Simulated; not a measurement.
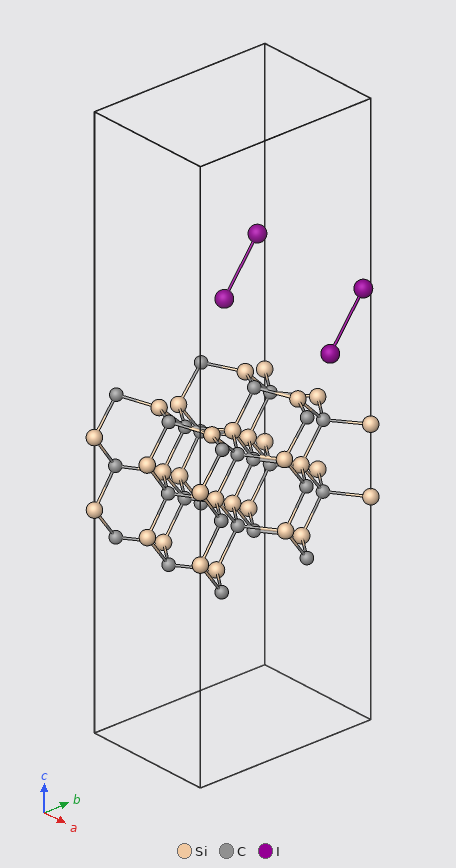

The image is a ball-and-stick drawing of a crystal, viewed from a general direction. The simulation cell is drawn as a box.

What can be read from this drawing?

- It has the composition Si$_{10}$C$_{10}$I.
- The cell comprises 2 formula units: 20 Si, 20 C, 2 I.
- Each I atom has one I around it.
- By contacts within bonding range, the coordination numbers are Si 3 to 4 (mean 3.6) and C 3 to 4 (mean 3.6).

Origin of the cell: a structure as deposited in the Crystallography Open Database, from which, or from its relaxed cell, a slab was cut and an adsorbate added. The atoms were relaxed in a fixed cell with the program, DFT PBE, scalar-relativistic, plane waves, PAW, but for 16 held in place.

Some atoms were held in place while the others relaxed, and force components of up to 2.9 eV/Å remain on the held ones.

Time and hardware: the PBE relaxation behind this (42 atoms in its input) needed 19 min on 4 threads of Arm Neoverse V1, with a peak memory of 3.1 GiB. The host was shared with other jobs. The program was a development build.
